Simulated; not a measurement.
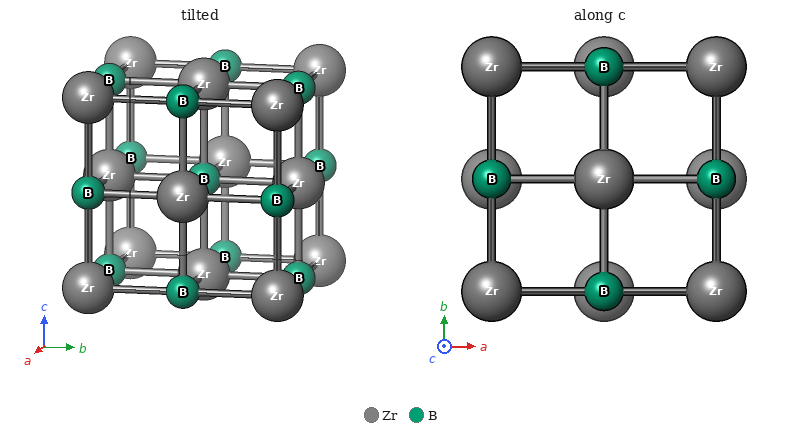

Shown here is a ball-and-stick view of the crystal, taken slightly off an axis and along the c axis. The edges of the conventional unit cell are marked.

Cell constants: a = 4.96 Å, b = 4.96 Å, c = 4.96 Å, α = 90.00°, β = 90.00°, γ = 90.00°.

Contacts drawn as bonds: B–Zr up to 3.12 Å (cut-off distances).

**Which compound is drawn?**

ZrB. The cell holds 4 Zr, 4 B, counting shared atoms by their share.

**Lattice type?**

Face-centred cubic.

**Which of the 230 space groups is it?**

Fm-3m (No. 225), with Zr on 4a and B on 4b.

**In how many dimensions do the bonds extend?**

The bonds build a three-dimensional framework.

Provenance: a structure based on an entry of the Crystallography Open Database. The cell was then strained or its atoms displaced on purpose. An electronic-structure calculation with the program was run on it.

At this level of theory the run's own cell isn't at rest (stretched, at -9 GPa), so its distances can differ from those at equilibrium, the more so the softer the solid.

Timing: a run of the PBEsol single point behind this (2 atoms in its input) took 2.8 s (wall time) on one thread of Arm Neoverse V1, with a peak memory of 0.32 GiB. The host was shared, so the time is rough. The program was a development build.
